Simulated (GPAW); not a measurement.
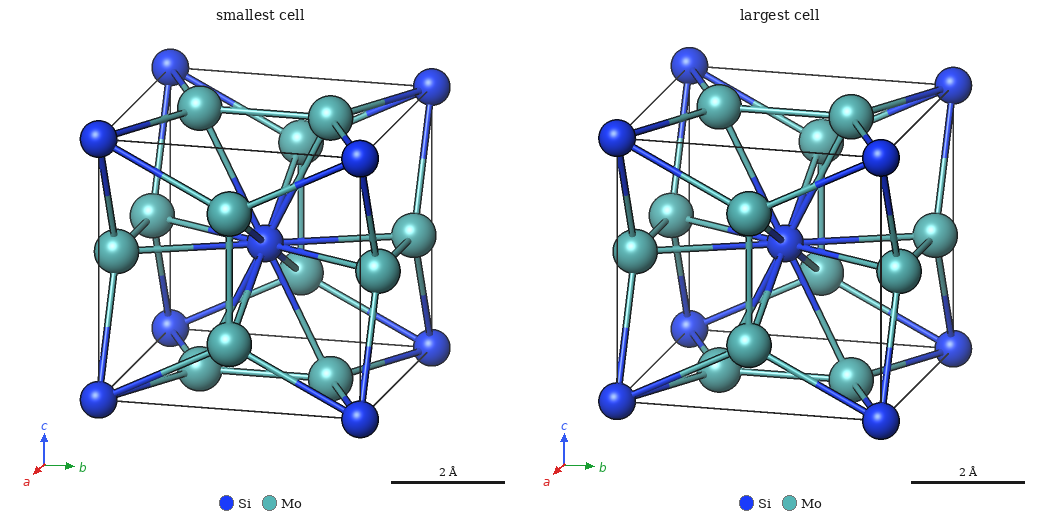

SiMo₃, Cr₃Si (A15) type, space group Pm-3n (No. 223), relaxed (cell and atoms, zero pressure) with five choices of dispersion term on top of PBEsol; the smallest and the largest of the relaxed conventional cells are drawn to one scale (sticks follow a distance rule). The start was a structure as deposited in the Crystallography Open Database.

Alike in all runs: GPAW 26.7.0; functional PBEsol; potentials PAW data sets generated in the run's folder for this functional; cutoff 600 eV; k mesh 4 × 4 × 4 on the run's cell of 8 atoms; occupations fermi-dirac, width 0.05 eV; no spin polarisation; no spin-orbit coupling. All runs are metallic.

| level | volume (Å³/atom) | a (Å) |
| --- | --- | --- |
| D3(BJ) | 14.01 | 4.821 |
| D4 | 14.20 | 4.843 |
| none | 14.40 | 4.866 |
| D3 | ? | ? |
| D3(BJ)-ATM | 14.09 | 4.831 |

> What does D3 give?

Volume 14.07 Å³/atom; a 4.828 Å. That is between D3(BJ) and D3(BJ)-ATM in volume.

> Order the levels by the relaxed volume, smallest first.

D3(BJ) (14.01 Å³/atom), D3 (14.07 Å³/atom), D3(BJ)-ATM (14.09 Å³/atom), D4 (14.20 Å³/atom), none (14.40 Å³/atom). Rows within a few tenths of a per cent can't be told apart.

Caveat: later steps reuse the first step's grids; pairwise dispersion terms can overbind metals strongly.

Time and hardware: 5 timed runs behind this (inputs of 8 atoms) took 2 to 2.6 min of wall time each (median 2.5 min), on one thread of AMD EPYC 7R43 (Zen 3). Among them: PBEsol cell relaxation, 2 min; PBEsol+D4 cell relaxation, 2.1 min; PBEsol+D3 cell relaxation, 2.5 min; PBEsol+D3(BJ) cell relaxation, 2.6 min. This isn't a like-for-like benchmark. The hosts were shared with other jobs.
